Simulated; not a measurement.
# A point defect in SiO2: what the electrons do

Supercell: a = 9.51 Å, b = 9.51 Å, c = 9.51 Å, α = 117.52°, β = 117.52°, γ = 94.36°.

Method: DFT PBE, scalar-relativistic, plane waves, PAW.

Core electrons are frozen (PAW), so the maps are meaningful between the atoms, not at the nuclei.

Part 1: The defect

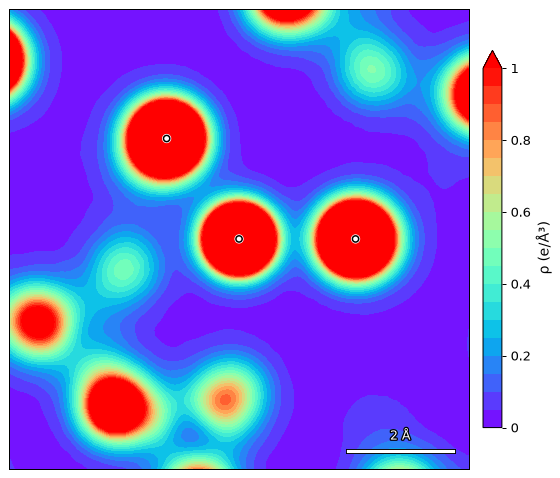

A point defect in SiO2, in a 48-site supercell (relaxed): valence pseudo-density, on a plane through the defect site (centre) and two of its neighbours; periodic copies of the defect may show near the edges. Circles mark nuclei.

Host space group P4_32_12; k mesh 2×2×2, Gaussian smearing of 0.05 eV; spin-polarised. The whole host distorts in the relaxation (its database cell isn't a minimum at this level), so more than the defect changes. The defect started at one place with small seeded moments; other sites and spin states weren't tried.

Question: Which defect is it: an oxygen vacancy, interstitial O or interstitial Li?

Answer: Interstitial O: the cell holds an extra atom off the host sites. Counted by group (filled d shells left out), the cell holds 6 valence electrons more than the perfect one.

Part 2: Spin

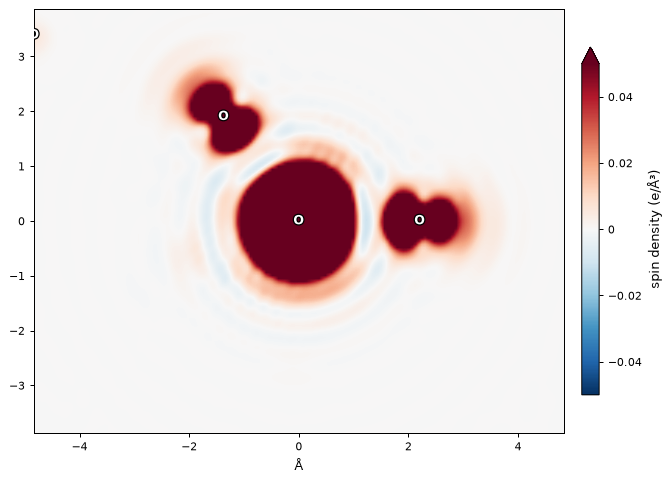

*Interstitial O in SiO2 (48-site supercell, relaxed). Spin density (up less down): a map on a plane through the defect site (centre) and two of its neighbours; periodic copies of the defect may show near the edges.*

Question: How large is the moment, and where does it sit?

Answer: The supercell carries 2.0 μB.
- The unpaired spin is localised: over 95 % of it stands above the even share that like atoms far from the site hold, and over 95 % lies on the five atoms within 2.6 Å of the site, out of 49. The largest shares are on the O atom at the site (85 %), one O atom 2.2 Å from the site (under 10 %) and one O atom 2.3 Å from the site (under 10 %).
- Shares are sums over atomic cells sized by the Bader volumes, so neighbours' cells catch the tails of the central atom's orbitals, and their own moments can be near zero or opposite.

Part 3: States near the Fermi level

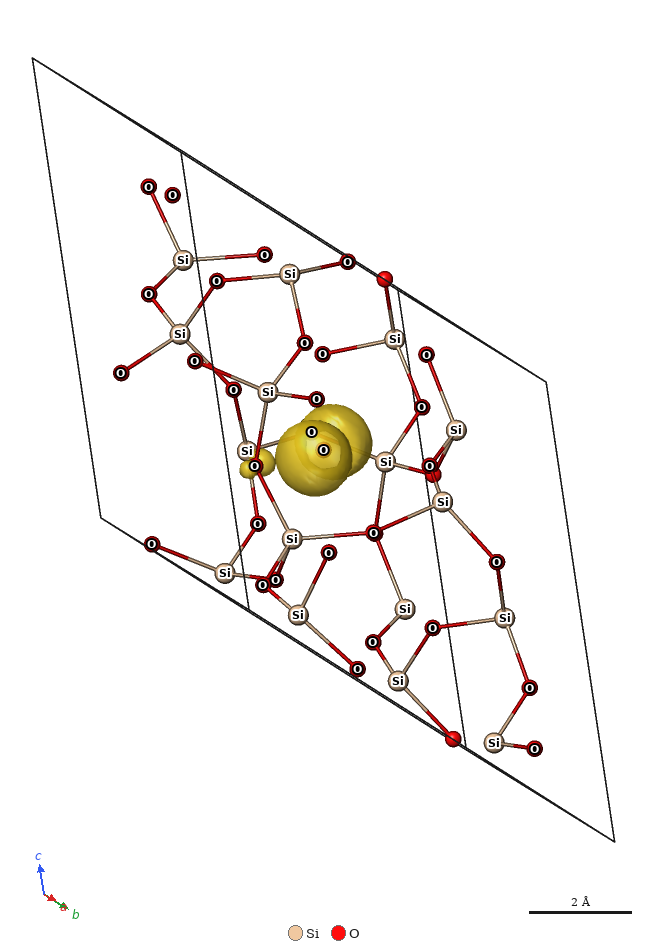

*Interstitial O in SiO2 (48-site supercell, relaxed). Density of the Kohn–Sham states between −0.69 and −0.62 eV from the Fermi level (set midway between the highest filled and lowest empty level), scaled to one electron: yellow surface at 0.05 1/Å³, in the supercell (defect at the centre) seen slightly off an axis.*

Question: Describe this state.

Answer: The state is localised: over 95 % of it stands above the even share that like atoms far from the site hold, and about 85 % lies on the five atoms within 2.6 Å of the site, out of 49. The largest shares are on the O atom at the site (80 %).
- Shares are sums over atomic cells sized by the Bader volumes.
- Projected on a minimal set of atomic orbitals, a measure other than the cells, its character is O 2p (over 95 %).
- The window holds 1 spin-orbital, filled, all of one spin.
- The perfect supercell's gap on this k mesh is 5.7 eV (semilocal functionals narrow gaps, and a coarse mesh can miss the band edges).

Part 4: Another window

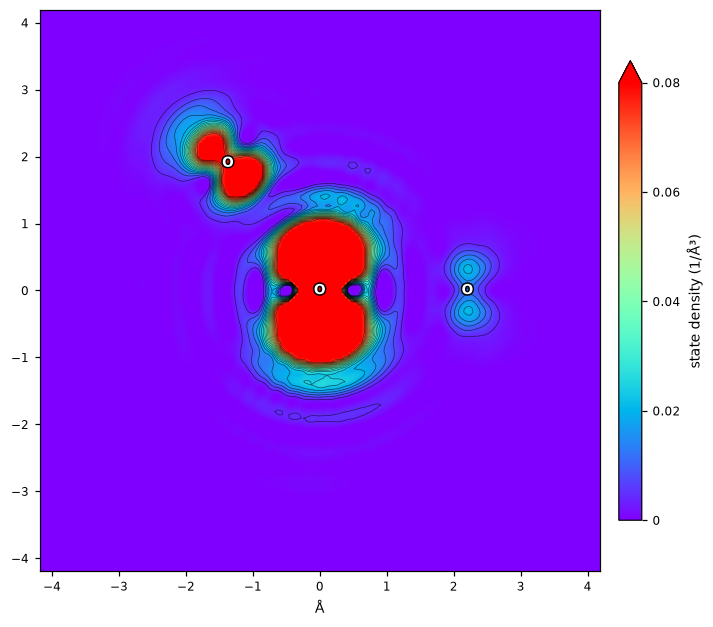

Interstitial O in SiO2 (48-site supercell, relaxed). Density of the Kohn–Sham states between +0.62 and +0.69 eV from the Fermi level (set midway between the highest filled and lowest empty level), scaled to one electron: a map on a plane through the defect site (centre) and two of its neighbours; periodic copies of the defect may show near the edges.

Question: Is this a localised defect state, and where does it sit?

Answer: The state is localised: over 95 % of it stands above the even share that like atoms far from the site hold, and about 95 % lies on the five atoms within 2.6 Å of the site, out of 49. The largest shares are on the O atom at the site (85 %) and one O atom 2.3 Å from the site (10 %).
- Shares are sums over atomic cells sized by the Bader volumes.
- Projected on a minimal set of atomic orbitals, a measure other than the cells, its character is O 2p (over 95 %).
- The window holds 1 spin-orbital, empty, all of one spin.
- The perfect supercell's gap on this k mesh is 5.7 eV (semilocal functionals narrow gaps, and a coarse mesh can miss the band edges).

Part 5: Changing the charge

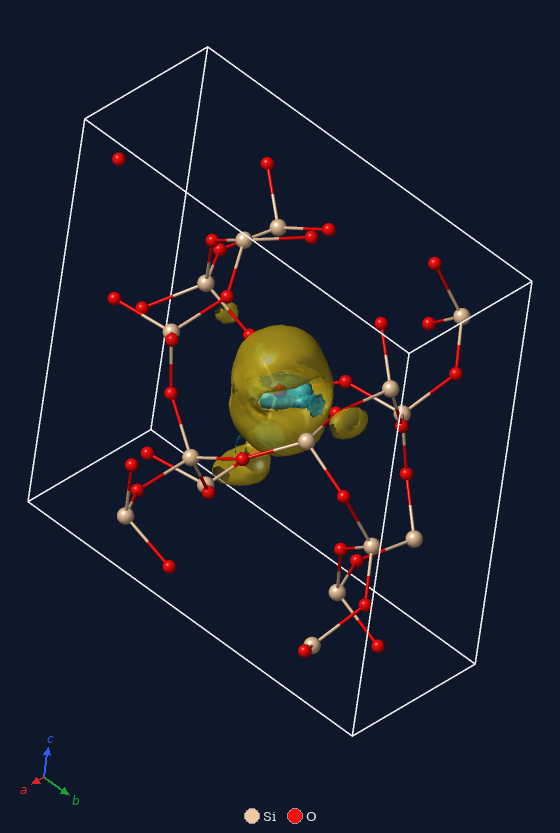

Interstitial O in SiO2 (48-site supercell, charge −1 at the neutral defect's positions). Change of density from the neutral defect, for each electron added, positive where density is gained: yellow surfaces at +0.02 and cyan ones at −0.02 1/Å³, in the supercell (defect at the centre) seen slightly off an axis (the regions close to the nuclei are left out). Cores are masked to 0.8 Å (Si) and 0.6 Å (O).

Host space group P4_32_12; k mesh 2×2×2, Gaussian smearing of 0.05 eV; spin-polarised; the charge is compensated by a uniform background, with no correction for the cell's size. The whole host distorts in the relaxation (its database cell isn't a minimum at this level), so more than the defect changes. The O atom has relaxed 0.3 Å away from where it was put; distances are from its end position. The defect started at one place with small seeded moments; other sites and spin states weren't tried.

Question: Where does the charge come from or go?

Answer: The map is the change of the whole density, so it holds the host's screening as well as the carrier: about 55 % of it stands above the even share that like atoms far from the site hold, and about 60 % lies on the five atoms within 2.6 Å of the site, out of 49. The largest shares are on the O atom at the site (45 %) and one O atom 2.3 Å from the site (under 10 %).
Shares are sums over atomic cells sized by the Bader volumes.
The moment goes from 2.0 to 1.0 μB.
The moment changes by about one μB, so the electron added is of one spin; this alone doesn't say whether it belongs to the defect or to a host band.

Run times: 3 min (neutral defect), 6.6 s (perfect supercell), 42 s (state densities) and 3 min (charged defect), on 4 threads of Arm Neoverse V2, with other jobs on the host.
